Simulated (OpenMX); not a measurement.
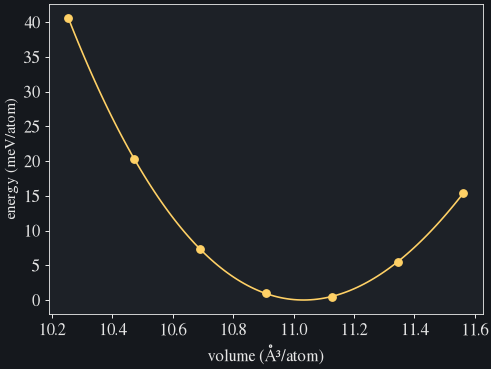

The figure shows the energy against volume for C, space group R-3m (No. 166).

Cell as given: a = 8.404 Å, b = 8.404 Å, c = 8.404 Å, α = 16.88°, β = 16.88°, γ = 16.88°; 4 atoms.

Method: DFT in numerical atomic orbitals with pseudopotentials, no spin polarisation; energies at scaled volumes of the given cell, shape and fractions fixed, counted from the fit's minimum, third-order Birch-Murnaghan fit (OpenMX 3.8.5). Level: PBE.

k mesh 13×13×13; occupations Fermi–Dirac; smearing width 0.05 eV; potentials OpenMX 2013 PBE set; program settings basis standard, basis files C C6.0-s2p2d1, grid cutoff 4081.71 eV, grid points 21-21-21.

The numbers behind the figure:

| volume (Å³/atom) | energy (meV/atom) |
| --- | --- |
| 10.25 | 40.62 |
| 10.47 | 20.35 |
| 10.69 | 7.34 |
| 10.91 | 0.94 |
| 11.13 | 0.50 |
| 11.34 | 5.52 |
| 11.56 | 15.40 |

Caveats: the atomic fractions, and in a volume scan the shape, are frozen while scaling, which makes layered, chain and framework solids too stiff.

Cost: 7 of the runs behind this (PBE single point; inputs of 4 atoms) took 2.6 to 2.8 min of wall time each (median 2.6 min), on one thread of Arm Neoverse V1. Launch command: `openmx C.dat -nt 1 > C.std`. The hosts were shared with other jobs.
